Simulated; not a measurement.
## HgS: band-structure calculation (part 2 of 3)

HgS (slab, 10 atoms in the cell); DFT PBE, spin-orbit coupling, plane waves, PAW; cutoff 420 eV, 8×6×1 k-mesh, Gaussian smearing of 0.1 eV. The structure derives from an entry of the Crystallography Open Database. It belongs to a series of runs on one base structure; here: bands of the relaxed slab with spin-orbit coupling.

Geometry of the input (Å; fractional positions):
```
4.2366  0.0000  0.0000
0.0000  5.9915  0.0000
0.0000  0.0000  23.4732
Hg 0.5000  0.4498  0.3402
S  0.0000  0.2557  0.3134
Hg 0.0000  0.0195  0.4044
S  0.5000  0.7685  0.4111
Hg 0.5000  0.5063  0.5000
S  0.0000  0.2568  0.5000
Hg 0.0000  0.0195  0.5956
S  0.5000  0.7685  0.5889
Hg 0.5000  0.4498  0.6598
S  0.0000  0.2556  0.6866
```

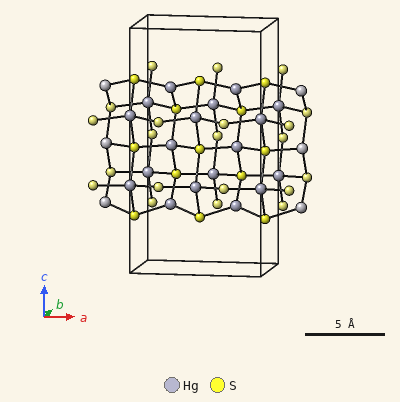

**Figure 1.** The input geometry (ball-and-stick view of the 2 × 1 repeat of the cell, with the vacuum cut short, seen slightly off an axis; neighbours outside the cell are drawn fainter). An atom can appear more than once, as a periodic image.

**Output, continued**
```
SCF iter   1: F=—  HF=-73784.210698 eV  |F-HF|=—  |Δ(HF+E_count)|=         —  Δρ=2.70e-2  dr2=8.89e0  dr2_m=0.00e0 (ungated)  ethr=3.10e-3  |M|=0.00e0 ∫|m|=0.00e0 μB  |m|>n=0.0e0 m-floor=0.0e0 τ_xc=0.0e0  β_m=0.30  p=-0.000 e·Å  D=-1.84e-9 V/Å  ΔV_dip=0.00 eV  dr2_dipole=5.31e-7  V_vac-E_F(+/−)=5.41/5.41 eV  ⟨swp⟩=8.6  Hψ=18632  notcnv=0  defer=586
efield: sawtooth ramp at fractional position 0.9800 (placed from the atoms, in the widest stretch of the axis that holds none; the zero of the levels goes with the place), width 0.0400; the density the first Hamiltonian is built on has a dipole p = -0.000 e·Å; the dipole correction subtracts the counter field D = -1.84e-9 V/Å, which shifts the + side's vacuum level by +0.00 eV against the − side's; the planar-averaged density in the ramp window peaks in size at 5.7e-6 e/Å³
preconditioner: auto → Resta (q_TF=auto, 2.117 Å⁻¹)  ε∞=2.7  [insulator: Δε(μ)=0.607 eV  Ē_g=11.036 eV  σ=0.100 eV  W_gap=1.00  n_scr=104 (ndim 8)  ℏωp=14.4 eV  f_vac=0.544  D(μ)=0.00/eV (n_scr^D=0)  ε∞_Penn≈2.7  vacuum switching on, ρ_ref=8.8e-3 e/Å³]
spin=Noncollinear: Resta preconditioning applied to the charge; magnetization (m_x, m_y, m_z) channels mix plain (no charge-response kernel on spin).
SCF iter   2: F=—  HF=-73782.230335 eV  |F-HF|=—  |Δ(HF+E_count)|=    1.98e0  Δρ=1.41e-2  dr2=1.96e0  dr2_m=0.00e0 (ungated)  ethr=3.10e-3  |M|=0.00e0 ∫|m|=0.00e0 μB  |m|>n=0.0e0 m-floor=0.0e0 τ_xc=0.0e0  β_m=0.43  p=-0.000 e·Å  D=-6.93e-5 V/Å  ΔV_dip=0.00 eV  dr2_dipole=1.13e-7  V_vac-E_F(+/−)=5.52/5.52 eV  ⟨swp⟩=2.5  Hψ=4905  notcnv=0  defer=930
SCF iter   3: F=—  HF=-73781.713711 eV  |F-HF|=—  |Δ(HF+E_count)|=   5.17e-1  Δρ=5.35e-3  dr2=1.16e-1  dr2_m=0.00e0 (ungated)  ethr=1.50e-3  |M|=0.00e0 ∫|m|=0.00e0 μB  |m|>n=0.0e0 m-floor=0.0e0 τ_xc=0.0e0  β_m=0.57  p=0.000 e·Å  D=4.17e-5 V/Å  ΔV_dip=-0.00 eV  dr2_dipole=7.16e-7  V_vac-E_F(+/−)=5.35/5.35 eV  ⟨swp⟩=3.2  Hψ=4647  notcnv=0  defer=935
SCF iter   4: F=—  HF=-73781.702607 eV  |F-HF|=—  |Δ(HF+E_count)|=   1.11e-2  Δρ=1.91e-3  dr2=4.56e-2  dr2_m=0.00e0 (ungated)  ethr=8.91e-5  |M|=0.00e0 ∫|m|=0.00e0 μB  |m|>n=0.0e0 m-floor=0.0e0 τ_xc=0.0e0  β_m=0.54  p=-0.001 e·Å  D=-1.91e-4 V/Å  ΔV_dip=0.00 eV  dr2_dipole=3.49e-6  V_vac-E_F(+/−)=5.41/5.41 eV  ⟨swp⟩=2.4  Hψ=6392  notcnv=0  defer=934
SCF iter   5: F=—  HF=-73781.697914 eV  |F-HF|=—  |Δ(HF+E_count)|=   4.69e-3  Δρ=4.55e-4  dr2=1.11e-3  dr2_m=0.00e0 (ungated)  ethr=3.51e-5  |M|=0.00e0 ∫|m|=0.00e0 μB  |m|>n=0.0e0 m-floor=0.0e0 τ_xc=0.0e0  β_m=0.70  p=0.000 e·Å  D=5.57e-5 V/Å  ΔV_dip=-0.00 eV  dr2_dipole=1.05e-6  V_vac-E_F(+/−)=5.33/5.33 eV  ⟨swp⟩=2.0  Hψ=3228  notcnv=0  defer=934
SCF iter   6: F=—  HF=-73781.698333 eV  |F-HF|=—  |Δ(HF+E_count)|=   4.19e-4  Δρ=2.19e-4  dr2=3.97e-4  dr2_m=0.00e0 (ungated)  ethr=8.58e-7  |M|=0.00e0 ∫|m|=0.00e0 μB  |m|>n=0.0e0 m-floor=0.0e0 τ_xc=0.0e0  β_m=0.62  p=-0.001 e·Å  D=-2.44e-4 V/Å  ΔV_dip=0.01 eV  dr2_dipole=6.29e-6  V_vac-E_F(+/−)=5.33/5.33 eV  ⟨swp⟩=2.2  Hψ=4944  notcnv=0  defer=934
SCF iter   7: F=—  HF=-73781.698283 eV  |F-HF|=—  |Δ(HF+E_count)|=   5.02e-5  Δρ=6.97e-5  dr2=4.01e-5  dr2_m=0.00e0 (ungated)  ethr=3.06e-7  |M|=0.00e0 ∫|m|=0.00e0 μB  |m|>n=0.0e0 m-floor=0.0e0 τ_xc=0.0e0  β_m=0.81  p=0.000 e·Å  D=1.17e-4 V/Å  ΔV_dip=-0.00 eV  dr2_dipole=3.09e-6  V_vac-E_F(+/−)=5.32/5.33 eV  ⟨swp⟩=2.0  Hψ=4217  notcnv=0  defer=934
SCF iter   8: F=—  HF=-73781.698158 eV  |F-HF|=—  |Δ(HF+E_count)|=   1.25e-4  Δρ=4.34e-5  dr2=6.54e-5  dr2_m=0.00e0 (ungated)  ethr=3.08e-8  |M|=0.00e0 ∫|m|=0.00e0 μB  |m|>n=0.0e0 m-floor=0.0e0 τ_xc=0.0e0  β_m=0.61  p=-0.002 e·Å  D=-5.24e-4 V/Å  ΔV_dip=0.01 eV  dr2_dipole=3.35e-5  V_vac-E_F(+/−)=5.33/5.32 eV  ⟨swp⟩=2.0  Hψ=5310  notcnv=0  defer=934
SCF iter   9: F=—  HF=-73781.698148 eV  |F-HF|=—  |Δ(HF+E_count)|=   1.02e-5  Δρ=1.31e-5  dr2=1.75e-6  dr2_m=0.00e0 (ungated)  ethr=3.08e-8  |M|=0.00e0 ∫|m|=0.00e0 μB  |m|>n=0.0e0 m-floor=0.0e0 τ_xc=0.0e0  β_m=0.62  p=0.000 e·Å  D=2.19e-5 V/Å  ΔV_dip=-0.00 eV  dr2_dipole=3.43e-7  V_vac-E_F(+/−)=5.32/5.32 eV  ⟨swp⟩=2.0  Hψ=3271  notcnv=0  defer=934
SCF iter  10: F=—  HF=-73781.698148 eV  |F-HF|=—  |Δ(HF+E_count)|=   5.14e-7  Δρ=6.04e-6  dr2=2.82e-7  dr2_m=0.00e0 (ungated)  ethr=1.34e-9  |M|=0.00e0 ∫|m|=0.00e0 μB  |m|>n=0.0e0 m-floor=0.0e0 τ_xc=0.0e0  β_m=0.70  p=-0.000 e·Å  D=-3.83e-5 V/Å  ΔV_dip=0.00 eV  dr2_dipole=6.60e-9  V_vac-E_F(+/−)=5.32/5.32 eV  ⟨swp⟩=2.0  Hψ=4085  notcnv=0  defer=934
SCF iter  11: F=-73781.698148 eV  HF=-73781.698148 eV  |F-HF|=1.81e-8  |Δ(HF+E_count)|=   2.84e-7  Δρ=1.42e-6  dr2=1.46e-8  dr2_m=0.00e0 (ungated)  ethr=7.69e-11  |M|=0.00e0 ∫|m|=0.00e0 μB  |m|>n=0.0e0 m-floor=0.0e0 τ_xc=0.0e0  p=-0.000 e·Å  D=-3.13e-5 V/Å  ΔV_dip=0.00 eV  dr2_dipole=1.29e-10  V_vac-E_F(+/−)=5.32/5.32 eV  ⟨swp⟩=21.7  Hψ=31775  notcnv=0
SCF 1 converged in 11 iterations: F = -73781.698148 eV  dr2 = 1.46e-8
  greatest PAW one-centre occupation: 1.000 electrons in one spin orbital (limit 2), on the Hg atom at site 8 (counted from 0), in its partial waves of l = 0
NSCF: frozen V_eff on 49 k-points
efield: sawtooth ramp at fractional position 0.9800 (kept from the solve that this one continues, or follows in the run), width 0.0400; the density the first Hamiltonian is built on has a dipole p = -0.000 e·Å; the dipole correction subtracts the counter field D = -3.13e-5 V/Å, which shifts the + side's vacuum level by +0.00 eV against the − side's; the planar-averaged density in the ramp window peaks in size at 5.7e-6 e/Å³
WARN: The output density's exchange-correlation potential varies sharply where the density is thin. Do not read a vacuum level from v_tot or v_xc, or from such a field of the output density. On a cell that repeats whose density bears no net charge and no dipole along the vacuum's axis use v_es (v_loc + v_h of the components); under efield.dipole_correction with no amplitude use v_es + v_field, which holds any external_charges[].barrier, or the levels of the report's work_function block, which leave it out; under a non-zero efield.amplitude the vacuum is tilted and has no level; on a cell that repeats and bears such a dipole with no correction it is tilted too, and efield.dipole_correction with no amplitude gives each side of its ramp a level where efield: is served; in a cell that repeats whose density bears a net charge (total_charge, or a fill off its count) it is curved and has none; of a slab under crystal.periodic whose density bears no net charge use v_es, which has a level on each side, short of where the two are joined; of another it falls or rises all the way out and has none; of a slab beside external_charges read slab_vacuum_level instead, which it has where they leave it neutral. The grid or the basis barely resolves most such structure, and the values can differ between equally converged runs; as a rule a tighter scf.convergence.dr2_threshold does not remove it. Where the density itself ripples (under the LDA too) a higher basis.ecutwfc lessens it. The files hold the spikes' plane waves up to the density's cutoff. Files: v_tot_of_output_density and the like, and their columns of v_z.tsv (output.write_potential); v_xc_of_output_density and the like, and their columns of v_comp_z.tsv (output.write_potential_components). Measured: with its Gaussian average of σ = 0.25 Å subtracted twice, the exchange-correlation potential is over 0.1 eV at 616 of the grid points where the equally averaged density (valence and model cores) is under 1e-3 e/Å³, and 0.488 eV at the most among them, at an averaged density of 1.0e-3 e/Å³. The input density's (outcome.potential() and, of a run that writes arrays, v_tot and v_xc) is over 0.1 eV, so measured, at 618 points of its own thin density, 0.490 eV at the most. See output.write_potential in the manual, Limitations
SCF converged after 11 iterations
Magnetization: |M| = 0.0000 μB,  M = (+0.0000, +0.0000, +0.0000) μB
Absolute magnetization: 0.0000 μB (∫|m|)
  site 0: m = (+0.0000, +0.0000, +0.0000) μB, |m| = 0.0000 μB  (R = 1.03 Å)
  site 1: m = (+0.0000, +0.0000, +0.0000) μB, |m| = 0.0000 μB  (R = 1.03 Å)
  site 2: m = (+0.0000, +0.0000, +0.0000) μB, |m| = 0.0000 μB  (R = 1.06 Å)
  site 3: m = (+0.0000, +0.0000, +0.0000) μB, |m| = 0.0000 μB  (R = 1.05 Å)
  site 4: m = (+0.0000, +0.0000, +0.0000) μB, |m| = 0.0000 μB  (R = 1.07 Å)
  site 5: m = (+0.0000, +0.0000, +0.0000) μB, |m| = 0.0000 μB  (R = 1.07 Å)
  site 6: m = (+0.0000, +0.0000, +0.0000) μB, |m| = 0.0000 μB  (R = 1.06 Å)
  site 7: m = (+0.0000, +0.0000, +0.0000) μB, |m| = 0.0000 μB  (R = 1.05 Å)
  site 8: m = (+0.0000, +0.0000, +0.0000) μB, |m| = 0.0000 μB  (R = 1.03 Å)
  site 9: m = (+0.0000, +0.0000, +0.0000) μB, |m| = 0.0000 μB  (R = 1.03 Å)
Free energy (F): -73781.698148 eV
Harris-Foulkes:  -73781.698148 eV  (|F-HF|=1.81e-8)
Internal energy: -73781.698145 eV  (E = F + TS)
E sigma→0 (E₀):  -73781.698147 eV
Entropy (-TS):   -0.000003 eV (-0.000 meV/atom)
Fermi energy:    0.454218 eV
Dipole field:    D = -0.000040 V/Å  (p = -0.000132 e·Å, saw-weighted, corrected)
Work function:   Φ+ = 5.3236 eV   Φ− = 5.3227 eV
Levels:          The Fermi level and band energies are counted from a zero that moves with the ramp; work functions are not
--- Per-component energies (eV) ---
  E_band       = -3523.969903
  E_kinetic    = 3540.807902
  E_local      = -96305.397716  (includes V_loc(G=0)·N_el)
  E_nonlocal   = 431.010319
  E_hartree    = 46370.342717
  E_xc         = -1582.371201
  E_vxc        = -1741.522451  (∫ρ·V_xc dr)
  E_paw        = -52870.740223  (= ΣΔE_a)
  E_vpaw       = -2189.564520  (= ΣTr[D̂ρ^β])
  E_aug_tail   = 0.004419  (compensation charges beyond the density's cutoff)
  E_efield     = 0.000000  (sawtooth field / dipole correction)
  E_vefield    = -0.000000  (∫n·V_field dr)
  E_ewald      = 26634.645638
  E_smearing   = -0.000003  (= −TS)
  E_closure    = -0.000000  (closes the sum)
  Σ components = -73781.698148   (vs F -73781.698148, Δ=0.00e0)
--- Forces (eV/Å), atoms counted from 1 ---
  atom   1  Hg     0.00000000    -0.00731189     0.02997637
  atom   2  S      0.00000000     0.03026890     0.07927205
  atom   3  Hg     0.00000000    -0.00001609    -0.00181069
  atom   4  S      0.00000000    -0.02143735    -0.01882895
  atom   5  Hg     0.00000000    -0.01882503     0.00057822
  atom   6  S      0.00000000     0.01643549    -0.00066347
  atom   7  Hg     0.00000000    -0.00022656     0.00266283
  atom   8  S      0.00000000    -0.02153741     0.01806355
  atom   9  Hg     0.00000000    -0.00753395    -0.02975327
  atom  10  S      0.00000000     0.03018629    -0.07949898
  max |Σ_I F_I| component: 2.40e-6 eV/Å
--- Band table (eV; the first three rows and the last of 20) ---
  k-point 0: bands = ["-113.7521", "-113.7521", "-113.7514", "-113.7514", "-113.5493", "-113.5493", "-113.5447", "-113.5447", "-113.5442", "-113.5442", "-75.8384", "-75.8384", "-75.8378", "-75.8378", "-75.6396", "-75.6396", "-75.6349", "-75.6349", "-75.6344", "-75.6344", "-57.5941", "-57.5941", "-57.5934", "-57.5934", "-57.5696", "-57.5696", "-57.5690", "-57.5690", "-57.3926", "-57.3926", "-57.3924", "-57.3924", "-57.3919", "-57.3919", "-57.3842", "-57.3842", "-57.3747", "-57.3747", "-57.3742", "-57.3742",
      "-12.5196", "-12.5196", "-12.3728", "-12.3728", "-12.0351", "-12.0351", "-11.9716", "-11.9716", "-11.9125", "-11.9125", "-7.3951", "-7.3951", "-7.3914", "-7.3914", "-7.1866", "-7.1866", "-7.1488", "-7.1488", "-7.0862", "-7.0862", "-7.0441", "-7.0441", "-6.9763", "-6.9763", "-6.9175", "-6.9175", "-6.8212", "-6.8212", "-6.6330", "-6.6330", "-5.9734", "-5.9734", "-5.9284", "-5.9284", "-5.6984", "-5.6984", "-5.6575", "-5.6575", "-5.5663", "-5.5663",
      "-5.4397", "-5.4397", "-5.3836", "-5.3836", "-5.3035", "-5.3035", "-5.2796", "-5.2796", "-5.2580", "-5.2580", "-5.1179", "-5.1179", "-5.0948", "-5.0948", "-5.0003", "-5.0003", "-4.9055", "-4.9055", "-4.7317", "-4.7317", "-4.1708", "-4.1708", "-3.7718", "-3.7718", "-3.3840", "-3.3840", "-2.9236", "-2.9236", "-2.2293", "-2.2293", "-1.9835", "-1.9835", "-1.7477", "-1.7477", "-1.5103", "-1.5103", "-1.3671", "-1.3671", "-1.0804", "-1.0804",
      "-0.5892", "-0.5892", "-0.1950", "-0.1950", "-0.1286", "-0.1286", "0.0165", "0.0165", "0.1986", "0.1986", "0.7098", "0.7098", "1.6411", "1.6411", "2.4001", "2.4001", "3.0289", "3.0289", "3.2798", "3.2798", "3.6776", "3.6776", "4.3154", "4.3154", "5.1168", "5.1168", "5.3687", "5.3687", "5.5661", "5.5661", "5.7285", "5.7285", "5.8385", "5.8385", "6.2745", "6.2745", "6.3364", "6.3364", "6.6444", "6.6444",
      "6.7560", "6.7560", "7.0452", "7.0452", "7.2257", "7.2257", "7.4324", "7.4324", "7.9480", "7.9480", "8.0389", "8.0389", "8.1307", "8.1307", "8.4171", "8.4171", "8.5081", "8.5081", "8.6183", "8.6183", "8.9485", "8.9485"]
  k-point 1: bands = ["-113.7521", "-113.7521", "-113.7514", "-113.7514", "-113.5493", "-113.5493", "-113.5447", "-113.5447", "-113.5442", "-113.5442", "-75.8384", "-75.8384", "-75.8378", "-75.8378", "-75.6396", "-75.6396", "-75.6349", "-75.6349", "-75.6344", "-75.6344", "-57.5941", "-57.5941", "-57.5934", "-57.5934", "-57.5696", "-57.5696", "-57.5690", "-57.5690", "-57.3927", "-57.3927", "-57.3924", "-57.3924", "-57.3919", "-57.3919", "-57.3842", "-57.3842", "-57.3747", "-57.3747", "-57.3742", "-57.3742",
      "-12.4847", "-12.4847", "-12.3490", "-12.3490", "-12.0381", "-12.0381", "-11.9956", "-11.9956", "-11.9457", "-11.9457", "-7.3963", "-7.3958", "-7.3827", "-7.3821", "-7.1992", "-7.1988", "-7.1306", "-7.1303", "-7.0967", "-7.0963", "-7.0326", "-7.0324", "-6.9972", "-6.9971", "-6.8917", "-6.8915", "-6.8136", "-6.8135", "-6.6503", "-6.6503", "-5.9778", "-5.9774", "-5.9248", "-5.9244", "-5.7234", "-5.7233", "-5.6531", "-5.6531", "-5.6108", "-5.6107",
      "-5.4086", "-5.4082", "-5.3691", "-5.3687", "-5.3095", "-5.3093", "-5.2552", "-5.2549", "-5.2418", "-5.2416", "-5.1286", "-5.1285", "-5.0994", "-5.0993", "-5.0157", "-5.0156", "-4.9122", "-4.9122", "-4.8056", "-4.8056", "-4.0863", "-4.0862", "-4.0047", "-4.0046", "-3.4235", "-3.4235", "-2.8444", "-2.8444", "-2.3003", "-2.3003", "-1.8251", "-1.8251", "-1.6203", "-1.6203", "-1.3729", "-1.3728", "-1.2489", "-1.2488", "-0.9993", "-0.9992",
      "-0.5900", "-0.5900", "-0.2849", "-0.2849", "-0.1654", "-0.1653", "-0.0856", "-0.0856", "0.0573", "0.0573", "1.0337", "1.0337", "1.6286", "1.6286", "2.2394", "2.2394", "2.8531", "2.8531", "3.1896", "3.1897", "3.7654", "3.7654", "4.3736", "4.3737", "5.1228", "5.1229", "5.4272", "5.4273", "5.6552", "5.6553", "5.7900", "5.7903", "5.9673", "5.9677", "6.2209", "6.2211", "6.4608", "6.4610", "6.6042", "6.6045",
      "6.7891", "6.7892", "7.0391", "7.0392", "7.1780", "7.1781", "7.3277", "7.3278", "7.7872", "7.7873", "7.9059", "7.9060", "8.0353", "8.0353", "8.1287", "8.1287", "8.2139", "8.2139", "8.5476", "8.5476", "8.8124", "8.8125"]
```

Cost: the PBE single point with spin-orbit coupling behind this (10 atoms in its input) took 21 min of wall time on 4 threads of Arm Neoverse V1, with a peak memory of 8.6 GiB. Command: `dft run input.yaml --threads 4 --pin off --max-ram 10240MiB --backend cpu --events-out ev --progress --plain --runs-dir out`. The host was shared, and the program was a development build.
